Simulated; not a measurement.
Read the following structure.

```
CELL_PARAMETERS angstrom
3.54320 0.00000 0.00000
-1.77160 3.06850 0.00000
0.00000 0.00000 5.03880
ATOMIC_POSITIONS crystal
Pt 0.00000 0.00000 0.00000
S 0.33333 0.66667 0.22700
S 0.66667 0.33333 0.77300
```

### Describe what this structure looks like.

Formula: PtS2. The structure has P-3m1 (No. 164) symmetry and a primitive hexagonal lattice. Among the common structure types it is cadmium iodide (CdI₂, 1T) type. There are 3 atoms in the cell: 1 Pt, 2 S. The Pt atoms are each bonded to six S in a distorted octahedral arrangement at 2.34 Å. The neighbours of S are three Pt in a trigonal pyramidal arrangement at 2.34 Å. The contacts within bonding distance build PtS2 layers parallel to (001).

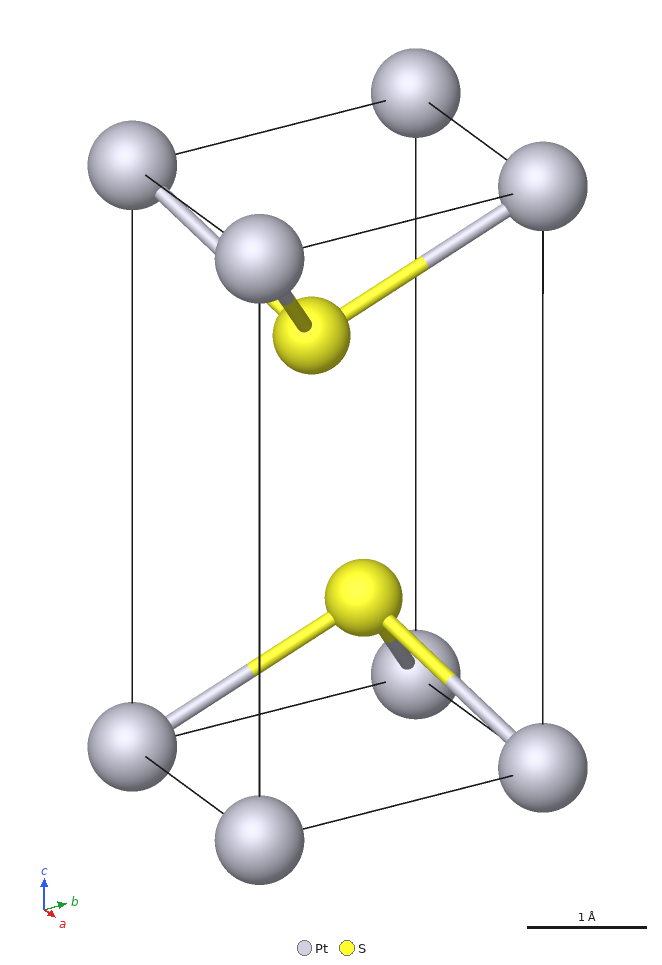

Structure drawing (ball-and-stick), viewed slightly off an axis. The parallelepiped is the conventional unit cell. Colours: platinum light grey, sulfur yellow.

Its origin is a structure based on an entry of the Crystallography Open Database. Earlier steps of the study may have refined or changed the cell and positions. A calculation with the program used it as input.

At this level of theory the cell isn't at rest (compressed, at 8 GPa and forces up to 1.3 eV/Å), so its distances can differ from those at equilibrium, the more so the softer the solid.

Timing: the PBE+D3(BJ) single point behind this (3 atoms in its input) needed 0.82 s of wall time on 2 threads of Arm Neoverse V2, with a peak memory of 0.3 GiB. The command was `dft run input.yaml --threads 2 --pin off --max-ram 5120MiB --backend cpu --events-out ev --progress --plain --runs-dir out`. The host was shared, and the program was a development build.
